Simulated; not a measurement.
**Geometry relaxation, with input and output: C16H (part 3 of 3)**

The same run, continued: C16H (slab, 17 atoms in the cell); DFT r2SCAN, scalar-relativistic, plane waves, PAW, no spin polarisation; cutoff 500 eV, 12×4×1 k-mesh, Gaussian smearing of 0.1 eV. The structure derives from a Materials Project entry. The input holds or restrains some coordinates.

Geometry of the input (Å; fractional positions):
```
2.4558  0.0000  0.0000
0.0000  7.0404  0.0000
0.0000  0.0000  26.7982
C  0.0000  0.2500  0.3172
C  0.5000  0.7500  0.3436
C  0.5000  0.2500  0.3436
C  0.0000  0.7500  0.3701
C  0.5000  0.2500  0.3965
C  0.0000  0.7500  0.4230
C  0.0000  0.2500  0.4230
C  0.5000  0.7500  0.4495
C  0.0000  0.2500  0.4764
C  0.5000  0.7500  0.5029
C  0.5000  0.2500  0.5023
C  0.0000  0.7500  0.5288
C  0.5000  0.2500  0.5573
C  0.0000  0.7500  0.5838
C  0.0000  0.2500  0.5804
C  0.5000  0.7500  0.6068
H  0.0000  0.7500  0.6239
```

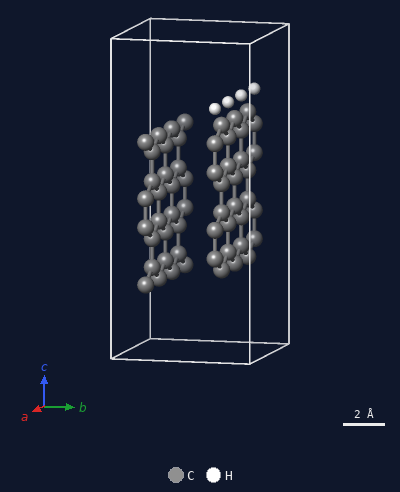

*The geometry at step 5 of the log (ball-and-stick view of the 3 × 1 repeat of the cell, with the vacuum cut short, seen slightly off an axis).*

**Output, continued**
```
  k-point 20: bands = ["-18.0031", "-17.8397", "-17.7675", "-17.7557", "-17.3696", "-17.1234", "-16.1744", "-16.1013", "-15.5139", "-15.1282", "-15.0069", "-14.9603", "-13.8637", "-13.5754", "-13.4984", "-13.4521", "-10.9685", "-10.0761", "-9.9923", "-9.8327", "-9.3147", "-8.9125", "-4.8698", "-4.6952", "-4.6094", "-4.5174", "-4.4310", "-4.3411", "-4.1834", "-2.6667", "-2.4875", "-2.4211", "-2.0124", "-1.5436", "-1.4144", "-1.0301", "-0.8859", "0.1547", "0.2737", "0.5619", "0.6544", "1.0044", "1.1446", "6.7223", "7.0658", "7.4167", "7.8535", "8.7885", "9.1926", "9.2299"]
--- Relaxed structure (7 steps of the walk, 7 accepted, 0 SCFs on fresh bases) ---
  F+E_penalty+E_count = -4028.55959971 eV   max|allowed force component| = 2.793e-3 eV/Å
  atoms:
    - { symbol: C, position: [0.0, 0.25000000000000006, 0.3171856294] }
    - { symbol: C, position: [0.5, 0.7500000000000001, 0.3436398866] }
    - { symbol: C, position: [0.5, 0.25000000000000006, 0.3436398866] }
    - { symbol: C, position: [0.0, 0.7500000000000001, 0.37009414370000004] }
    - { symbol: C, position: [0.5, 0.25000000000000006, 0.39654840080000003] }
    - { symbol: C, position: [0.0, 0.7500000000000001, 0.4230026579000001] }
    - { symbol: C, position: [0.0, 0.25000000000000006, 0.4230026579000001] }
    - { symbol: C, position: [0.5, 0.7500000000000001, 0.4494569151] }
    - { symbol: C, position: [-2.1450897914163415e-20, 0.25000000000000006, 0.47645224637987393] }
    - { symbol: C, position: [0.5, 0.7500000000000001, 0.5027486881222428] }
    - { symbol: C, position: [0.5, 0.25000000000000006, 0.5023682429334299] }
    - { symbol: C, position: [-7.819139383198246e-20, 0.7500000000000001, 0.5289664907706051] }
    - { symbol: C, position: [0.5, 0.25000000000000006, 0.5572684844025971] }
    - { symbol: C, position: [7.1421063106330195e-19, 0.7500000000000001, 0.5826441841728123] }
    - { symbol: C, position: [-2.508204137387797e-19, 0.25000000000000006, 0.5808441784021082] }
    - { symbol: C, position: [0.5, 0.7500000000000001, 0.6101660739864814] }
    - { symbol: H, position: [-1.3290304714862502e-17, 0.7500000000000001, 0.6458617093291512] }
```

**Trajectory as extended XYZ (Å, eV, eV/Å), 6 of the 7 frames kept, from step=1 to step=7**
```
17
Lattice="2.4558 0.0000 0.0000 0.0000 7.0404 0.0000 0.0000 0.0000 26.7982" Properties=species:S:1:pos:R:3:forces:R:3 step=1 energy=-4026.56133
C     0.0000    1.7601    8.5000    0.0000   0.0000   2.1331
C     1.2279    5.2803    9.2089    0.0000   0.0000   2.0401
C     1.2279    1.7601    9.2089    0.0000   0.0000  -3.2453
C     0.0000    5.2803    9.9179    0.0000   0.0000  -3.1474
C     1.2279    1.7601   10.6268    0.0000   0.0000   1.3438
C     0.0000    5.2803   11.3357    0.0000   0.0000   1.3445
C     0.0000    1.7601   11.3357    0.0000   0.0000  -0.2967
C     1.2279    5.2803   12.0446    0.0000   0.0000  -0.2256
C     0.0000    1.7601   12.7671    0.0000   0.0000   0.0183
C     1.2279    5.2803   13.4775    0.0000   0.0000  -0.2138
C     1.2279    1.7601   13.4612    0.0000   0.0000  -0.0395
C     0.0000    5.2803   14.1719    0.0000   0.0000  -0.0110
C     1.2279    1.7601   14.9333    0.0000   0.0000  -0.1104
C     0.0000    5.2803   15.6454    0.0000   0.0000 -11.0401
C     0.0000    1.7601   15.5545    0.0000   0.0000   0.1415
C     1.2279    5.2803   16.2600    0.0000   0.0000   2.9672
H     0.0000    5.2803   16.7200    0.0000   0.0000   8.3415
17
Lattice="2.4558 0.0000 0.0000 0.0000 7.0404 0.0000 0.0000 0.0000 26.7982" Properties=species:S:1:pos:R:3:forces:R:3 step=2 energy=-4027.56280
C     0.0000    1.7601    8.5000    0.0000   0.0000   2.1396
C     1.2279    5.2803    9.2089    0.0000   0.0000   2.0210
C     1.2279    1.7601    9.2089    0.0000   0.0000  -3.2535
C     0.0000    5.2803    9.9179    0.0000   0.0000  -3.1058
C     1.2279    1.7601   10.6268    0.0000   0.0000   1.3496
C     0.0000    5.2803   11.3357    0.0000   0.0000   1.3182
C     0.0000    1.7601   11.3357    0.0000   0.0000  -0.2986
C     1.2279    5.2803   12.0446    0.0000   0.0000  -0.1414
C     0.0000    1.7601   12.7673    0.0000   0.0000   0.0126
C     1.2279    5.2803   13.4778    0.0000   0.0000  -0.0922
C     1.2279    1.7601   13.4612    0.0000   0.0000  -0.0054
C     0.0000    5.2803   14.1754    0.0000   0.0000   0.4133
C     1.2279    1.7601   14.9338    0.0000   0.0000  -0.1158
C     0.0000    5.2803   15.6511    0.0000   0.0000  -6.4808
C     0.0000    1.7601   15.5571    0.0000   0.0000   0.1195
C     1.2279    5.2803   16.3234    0.0000   0.0000   1.2560
H     0.0000    5.2803   16.8625    0.0000   0.0000   4.8638
17
Lattice="2.4558 0.0000 0.0000 0.0000 7.0404 0.0000 0.0000 0.0000 26.7982" Properties=species:S:1:pos:R:3:forces:R:3 step=3 energy=-4028.32785
C     0.0000    1.7601    8.5000    0.0000   0.0000   2.1463
C     1.2279    5.2803    9.2089    0.0000   0.0000   1.9901
C     1.2279    1.7601    9.2089    0.0000   0.0000  -3.2677
C     0.0000    5.2803    9.9179    0.0000   0.0000  -3.0440
C     1.2279    1.7601   10.6268    0.0000   0.0000   1.3623
C     0.0000    5.2803   11.3357    0.0000   0.0000   1.2566
C     0.0000    1.7601   11.3357    0.0000   0.0000  -0.2886
C     1.2279    5.2803   12.0446    0.0000   0.0000  -0.1413
C     0.0000    1.7601   12.7678    0.0000   0.0000  -0.0116
C     1.2279    5.2803   13.4743    0.0000   0.0000  -0.1419
C     1.2279    1.7601   13.4617    0.0000   0.0000   0.0201
C     0.0000    5.2803   14.1731    0.0000   0.0000   0.0948
C     1.2279    1.7601   14.9339    0.0000   0.0000  -0.0645
C     0.0000    5.2803   15.6143    0.0000   0.0000  -1.2649
C     0.0000    1.7601   15.5621    0.0000   0.0000   0.0577
C     1.2279    5.2803   16.3627    0.0000   0.0000  -0.6665
H     0.0000    5.2803   17.0523    0.0000   0.0000   1.9636
17
Lattice="2.4558 0.0000 0.0000 0.0000 7.0404 0.0000 0.0000 0.0000 26.7982" Properties=species:S:1:pos:R:3:forces:R:3 step=5 energy=-4028.55429
C     0.0000    1.7601    8.5000    0.0000   0.0000   2.1578
C     1.2279    5.2803    9.2089    0.0000   0.0000   1.9946
C     1.2279    1.7601    9.2089    0.0000   0.0000  -3.2826
C     0.0000    5.2803    9.9179    0.0000   0.0000  -3.0430
C     1.2279    1.7601   10.6268    0.0000   0.0000   1.3610
C     0.0000    5.2803   11.3357    0.0000   0.0000   1.2657
C     0.0000    1.7601   11.3357    0.0000   0.0000  -0.3294
C     1.2279    5.2803   12.0446    0.0000   0.0000  -0.0366
C     0.0000    1.7601   12.7665    0.0000   0.0000   0.0019
C     1.2279    5.2803   13.4760    0.0000   0.0000  -0.0327
C     1.2279    1.7601   13.4604    0.0000   0.0000  -0.0339
C     0.0000    5.2803   14.1805    0.0000   0.0000  -0.0183
C     1.2279    1.7601   14.9288    0.0000   0.0000   0.0637
C     0.0000    5.2803   15.6189    0.0000   0.0000   0.4648
C     0.0000    1.7601   15.5604    0.0000   0.0000   0.0245
C     1.2279    5.2803   16.3688    0.0000   0.0000  -0.3973
H     0.0000    5.2803   17.3411    0.0000   0.0000  -0.1592
17
Lattice="2.4558 0.0000 0.0000 0.0000 7.0404 0.0000 0.0000 0.0000 26.7982" Properties=species:S:1:pos:R:3:forces:R:3 step=6 energy=-4028.55937
C     0.0000    1.7601    8.5000    0.0000   0.0000   2.1572
C     1.2279    5.2803    9.2089    0.0000   0.0000   2.0028
C     1.2279    1.7601    9.2089    0.0000   0.0000  -3.2872
C     0.0000    5.2803    9.9179    0.0000   0.0000  -3.0524
C     1.2279    1.7601   10.6268    0.0000   0.0000   1.3813
C     0.0000    5.2803   11.3357    0.0000   0.0000   1.2377
C     0.0000    1.7601   11.3357    0.0000   0.0000  -0.2582
C     1.2279    5.2803   12.0446    0.0000   0.0000  -0.2191
C     0.0000    1.7601   12.7689    0.0000   0.0000  -0.0046
C     1.2279    5.2803   13.4710    0.0000   0.0000   0.0247
C     1.2279    1.7601   13.4637    0.0000   0.0000   0.0142
C     0.0000    5.2803   14.1731    0.0000   0.0000  -0.0235
C     1.2279    1.7601   14.9363    0.0000   0.0000  -0.0275
C     0.0000    5.2803   15.6096    0.0000   0.0000   0.0369
C     0.0000    1.7601   15.5682    0.0000   0.0000  -0.0145
C     1.2279    5.2803   16.3473    0.0000   0.0000   0.0106
H     0.0000    5.2803   17.3002    0.0000   0.0000   0.0212
17
Lattice="2.4558 0.0000 0.0000 0.0000 7.0404 0.0000 0.0000 0.0000 26.7982" Properties=species:S:1:pos:R:3:forces:R:3 step=7 energy=-4028.55960
C     0.0000    1.7601    8.5000    0.0000   0.0000   2.1580
C     1.2279    5.2803    9.2089    0.0000   0.0000   2.0033
C     1.2279    1.7601    9.2089    0.0000   0.0000  -3.2862
C     0.0000    5.2803    9.9179    0.0000   0.0000  -3.0537
C     1.2279    1.7601   10.6268    0.0000   0.0000   1.3743
C     0.0000    5.2803   11.3357    0.0000   0.0000   1.2494
C     0.0000    1.7601   11.3357    0.0000   0.0000  -0.2835
C     1.2279    5.2803   12.0446    0.0000   0.0000  -0.1607
C     0.0000    1.7601   12.7681    0.0000   0.0000   0.0000
C     1.2279    5.2803   13.4728    0.0000   0.0000  -0.0020
C     1.2279    1.7601   13.4626    0.0000   0.0000  -0.0011
C     0.0000    5.2803   14.1753    0.0000   0.0000   0.0026
C     1.2279    1.7601   14.9338    0.0000   0.0000   0.0015
C     0.0000    5.2803   15.6138    0.0000   0.0000  -0.0019
C     0.0000    1.7601   15.5656    0.0000   0.0000  -0.0017
C     1.2279    5.2803   16.3513    0.0000   0.0000   0.0028
H     0.0000    5.2803   17.3079    0.0000   0.0000  -0.0009
```

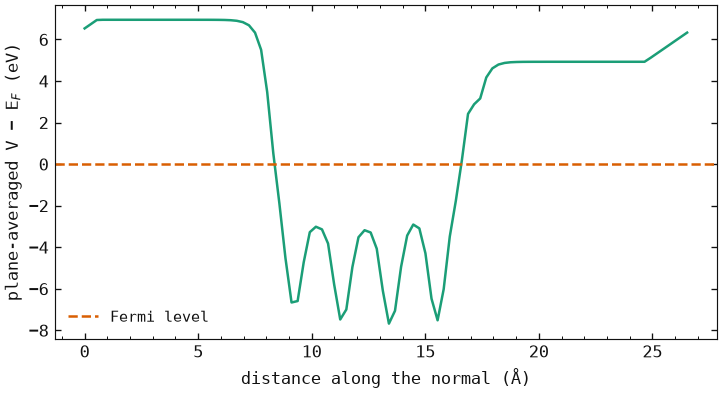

*Plane average of the electrostatic potential energy of an electron across the cell, from the Fermi level.*

The vacuum level lies 4.93 eV above the Fermi level on the upper side and 6.95 eV on the lower.

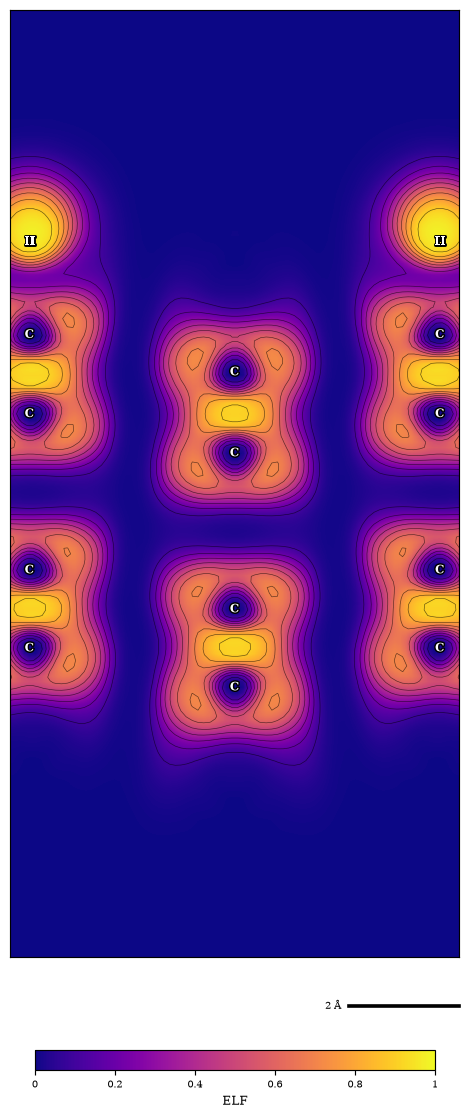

*Electron localisation function on the (11̄0) plane of the calculation cell, a cut from vacuum to vacuum.*

C–C (1.42 Å): the ELF peaks at about 0.90 between the atoms (localised, shared-pair bonding). In a PAW calculation such maps are meaningful between the atoms, not at the nuclei.

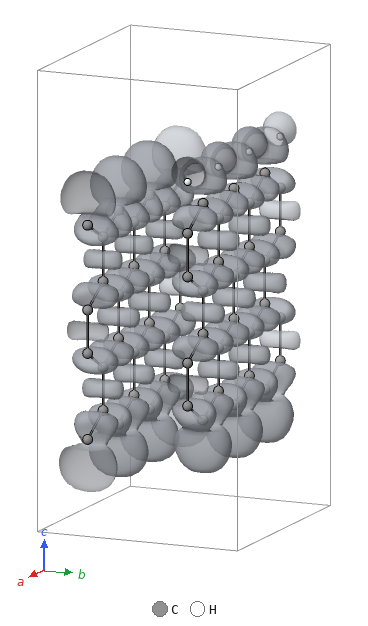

*Isosurface of the electron localisation function at 0.75 (grey), seen slightly off an axis. Only the valence region is drawn (cores and ρ < 0.01 e/Å³ removed). Sticks mark near contacts.*

**Results in brief**

- outcome: converged under the restraints of the input
- electrons treated: 65
- free energy: −4028.5596 eV
- work function, top face: 4.93 eV
- work function, bottom face: 6.95 eV
- Fermi energy: −2.064 eV
- gap on the k-point mesh: none (metallic)
- final volume: 463.33 Å³
- work function (upper face): 4.93 eV
- largest force (length of the vector) at the end, held atoms and coordinates included: 3.286 eV/Å
- hardware: 2 threads of Intel Xeon @ 2.50GHz (Skylake/Cascade Lake), 192 GiB of memory available, shared host
- wall time: 7.3 min (CPU time 15 min)
- peak memory: 1.7 GiB

The program warns: the exchange-correlation potential is rough where the density is thin.
